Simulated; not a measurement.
**CuSi23C24 (cell with a defect): density, localisation and related maps**

Input

```
crystal:
  lattice:
    - [-6.1838730361, 0.0, -5.0742922873]
    - [3.0919365181, 5.3553911431, -5.0742922873]
    - [3.0919365181, -5.3553911431, -5.0742922873]
  atoms:
    - { symbol: Cu, position: [0.6668060976, 0.3334727643, 0.500139431], spin: 2.0 }
    - { symbol: Si, position: [0.3334727643, 0.000139431, 0.1668060976] }
    - { symbol: Si, position: [0.500139431, 0.1668060976, 0.8334727643] }
    - { symbol: Si, position: [0.000139431, 0.1668060976, 0.3334727643] }
    - { symbol: Si, position: [0.500139431, 0.6668060976, 0.3334727643] }
    - { symbol: Si, position: [0.1668060976, 0.3334727643, 0.000139431] }
    - { symbol: Si, position: [0.8334727643, 0.000139431, 0.6668060976] }
    - { symbol: Si, position: [0.6668060976, 0.8334727643, 0.000139431] }
    - { symbol: Si, position: [0.3334727643, 0.500139431, 0.6668060976] }
    - { symbol: Si, position: [0.1668060976, 0.8334727643, 0.500139431] }
    - { symbol: Si, position: [0.8334727643, 0.500139431, 0.1668060976] }
    - { symbol: Si, position: [0.000139431, 0.6668060976, 0.8334727643] }
    - { symbol: Si, position: [0.3334727643, 0.1668060976, 0.500139431] }
    - { symbol: Si, position: [0.000139431, 0.8334727643, 0.1668060976] }
    - { symbol: Si, position: [0.1668060976, 0.000139431, 0.8334727643] }
    - { symbol: Si, position: [0.6668060976, 0.000139431, 0.3334727643] }
    - { symbol: Si, position: [0.1668060976, 0.500139431, 0.3334727643] }
    - { symbol: Si, position: [0.8334727643, 0.1668060976, 0.000139431] }
    - { symbol: Si, position: [0.500139431, 0.8334727643, 0.6668060976] }
    - { symbol: Si, position: [0.3334727643, 0.6668060976, 0.000139431] }
    - { symbol: Si, position: [0.000139431, 0.3334727643, 0.6668060976] }
    - { symbol: Si, position: [0.8334727643, 0.6668060976, 0.500139431] }
    - { symbol: Si, position: [0.500139431, 0.3334727643, 0.1668060976] }
    - { symbol: Si, position: [0.6668060976, 0.500139431, 0.8334727643] }
    - { symbol: C, position: [0.5415272357, 0.2081939024, 0.374860569] }
    - { symbol: C, position: [0.2081939024, 0.874860569, 0.0415272357] }
    - { symbol: C, position: [0.374860569, 0.0415272357, 0.7081939024] }
    - { symbol: C, position: [0.874860569, 0.0415272357, 0.2081939024] }
    - { symbol: C, position: [0.374860569, 0.5415272357, 0.2081939024] }
    - { symbol: C, position: [0.0415272357, 0.2081939024, 0.874860569] }
    - { symbol: C, position: [0.7081939024, 0.874860569, 0.5415272357] }
    - { symbol: C, position: [0.5415272357, 0.7081939024, 0.874860569] }
    - { symbol: C, position: [0.2081939024, 0.374860569, 0.5415272357] }
    - { symbol: C, position: [0.0415272357, 0.7081939024, 0.374860569] }
    - { symbol: C, position: [0.7081939024, 0.374860569, 0.0415272357] }
    - { symbol: C, position: [0.874860569, 0.5415272357, 0.7081939024] }
    - { symbol: C, position: [0.5415272357, 0.374860569, 0.7081939024] }
    - { symbol: C, position: [0.2081939024, 0.0415272357, 0.374860569] }
    - { symbol: C, position: [0.374860569, 0.2081939024, 0.0415272357] }
    - { symbol: C, position: [0.874860569, 0.2081939024, 0.5415272357] }
    - { symbol: C, position: [0.374860569, 0.7081939024, 0.5415272357] }
    - { symbol: C, position: [0.0415272357, 0.374860569, 0.2081939024] }
    - { symbol: C, position: [0.7081939024, 0.0415272357, 0.874860569] }
    - { symbol: C, position: [0.5415272357, 0.874860569, 0.2081939024] }
    - { symbol: C, position: [0.2081939024, 0.5415272357, 0.874860569] }
    - { symbol: C, position: [0.0415272357, 0.874860569, 0.7081939024] }
    - { symbol: C, position: [0.7081939024, 0.5415272357, 0.374860569] }
    - { symbol: C, position: [0.874860569, 0.7081939024, 0.0415272357] }
  host:
    lattice:
      - [3.0919365181, 0.0, 0.0]
      - [-1.545968259, 2.6776955715, 0.0]
      - [0.0, 0.0, 5.0742922873]
    atoms:
      - { symbol: Si, position: [0.3333333333, 0.6666666667, 0.4995817071] }
      - { symbol: Si, position: [0.6666666667, 0.3333333333, 0.9995817071] }
      - { symbol: C, position: [0.3333333333, 0.6666666667, 0.8754182929] }
      - { symbol: C, position: [0.6666666667, 0.3333333333, 0.3754182929] }
basis:
  ecutwfc: 420
  xc_grid: 2
kpoints:
  mp_grid: { grid: [2, 2, 2], shift: [0.5, 0.5, 0.5] }
hamiltonian:
  xc: pbe
scf:
  occupations: { method: gaussian, width: 0.01 }
output:
  forces: true
  stress: false
  eigenvalues: true
  populations: true
  charged_corrections:
    defect_position: [0.6668061, 0.33347276, 0.50013943]
    epsilon: [[10.2135, 0.0, 0.0], [0.0, 10.2135, 0.0], [0.0, 0.0, 11.3833]]
  write_density: true
  write_potential: true
  elf: true
  volumetric_format: npy
magnetization:
  spin_polarized: true
relax:
  adjacent_minimum: "off"
  f_tol: 0.025
  max_steps: 45
```

Run with:

```sh
dft run input.yaml --threads 4 --pin off --max-ram 6144MiB --backend cpu --events-out ev --progress --plain --runs-dir out
```

The fields are those of the relaxed geometry.

Spin-polarised.

Level of theory: DFT PBE, scalar-relativistic, plane waves, PAW.

In a PAW calculation such maps are meaningful between the atoms, not at the nuclei.

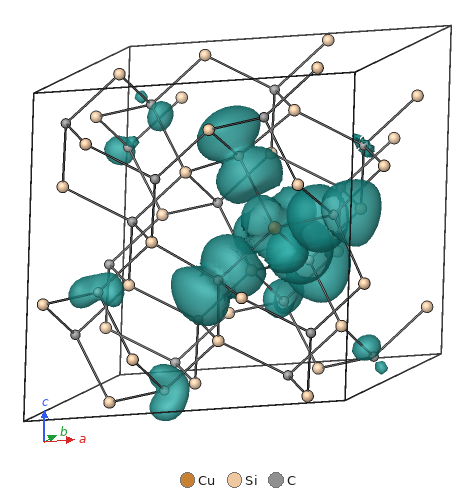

Figure 1. Isosurfaces of the magnetisation density (up minus down) at +0.03 (teal) and −0.03 e/Å³ (pink), seen slightly off an axis. Sticks mark near contacts.

Q: Describe the spin distribution.

A: The largest spin moments sit on Cu: +0.5 μB in one cell of 48 atoms, with smaller moments on C (up to +0.22 μB): with much of the spin spread outside that site. The cell of the calculation (48 atoms) carries 3.0 μB of net spin moment. Only one sign reaches the isovalue.

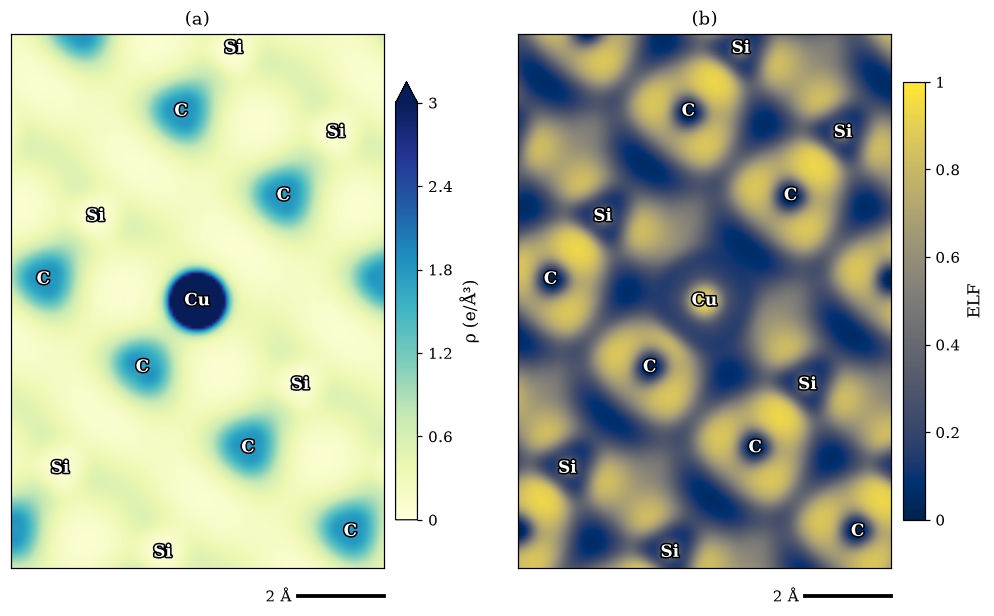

Figure 2. (a) valence charge density (pseudo); (b) ELF on the (011̄) plane of the calculation cell.

Q: Describe what can be read from this map.

A: The section cuts through Cu, Si and C sites.
Atoms just off the plane (Si, 0.9 Å away and C, 0.9 Å away) can leave unmarked features too.
Cu–C (2.01 Å): ρ at the midpoint is about 0.66 e/Å³; the ELF peaks at about 0.80 in the valence shell of C, 0.7 Å from its nucleus, and is about 0.35 at the midpoint.
Si–C (1.90 Å): the density is about 0.86 e/Å³ at the midpoint; the ELF peaks at about 0.95 between the atoms; localised, covalent bonding.
Between the atoms the lowest density in this plane is 0.07 e/Å³.
The features right at Cu lie inside the PAW spheres, where the map follows smoothed inner orbitals and isn't to be read closely.

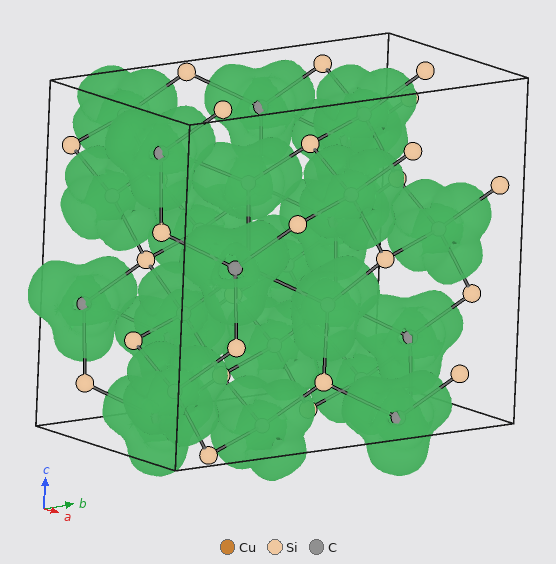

Figure 3. Isosurface of the electron localisation function at 0.7 (green), seen slightly off an axis. Core shells and regions of very low density are left out. Sticks mark near contacts.

Q: Describe the localisation domains.

A: At this value the surface marks out 24 regions on C in which the atom's valence shell and bonds are merged, counted in one cell of 48 atoms. Any copies at cell faces, edges or corners count once. Along the contacts the grid gives the following. Si–C (1.86 Å): the ELF peaks at about 0.95 between the atoms (a covalent bond).

Q: Does the calculation give a band gap?

A: It is gapped, with a Kohn–Sham gap of 0.31 eV at the computed k-points, an upper bound to the gap of this method.

Run time: the PBE relaxation behind this (48 atoms in its input) took 63 s of wall time on 4 threads of AMD EPYC 9R14 (Zen 4), with a peak memory of 1.8 GiB. The machine was shared, and the program was a development build.
